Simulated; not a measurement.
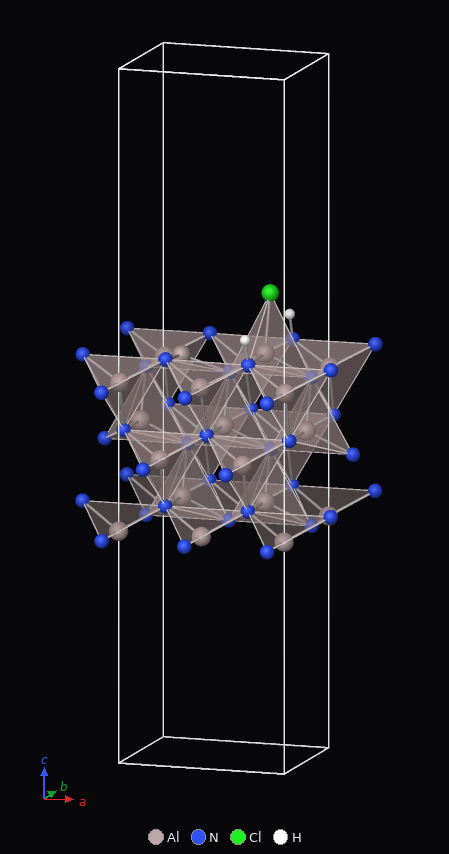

Shown here is a polyhedral view of the crystal, taken from the side at a slight tilt. Lines trace the edges of the simulation cell. Some atoms of the next cells are drawn as well.

Al₁₂HN₁₂Cl, a = 6.22 Å, b = 4.98 Å, c = 25.23 Å, α = 90.00°, β = 90.00°, γ = 90.00°.

Results below were computed with an electronic-structure code, DFT PBE+D3(BJ), scalar-relativistic, plane waves, PAW; the settings were plane-wave cutoff 420 eV, a 3×3×1 mesh of k-points, Gaussian smearing of 0.05 eV, no spin polarisation.

What does the calculation say: metal or gapped?

Answer. A semiconductor at this level, with a gap of 1.56 eV on the k-mesh (the true edges may lie between mesh points, so the gap can be somewhat smaller).

The model was built from a structure as deposited in the Crystallography Open Database, from which, or from its relaxed cell, a slab was cut and an adsorbate added. The atoms were relaxed in a fixed cell with DFT PBE+D3(BJ), scalar-relativistic, plane waves, PAW, but for twelve held in place.

Some atoms were held in place while the others relaxed, and force components of up to 1.9 eV/Å remain on the held ones.

The PBE+D3(BJ) relaxation behind this (26 atoms in its input) took 3.9 min of wall time on 4 threads of Arm Neoverse V1, with a peak memory of 1.5 GiB. The command was `dft run input.yaml --threads 4 --pin off --max-ram 10240MiB --backend cpu --events-out ev --progress --plain --runs-dir out`. The host was shared, so the time is rough. The program was a development build.
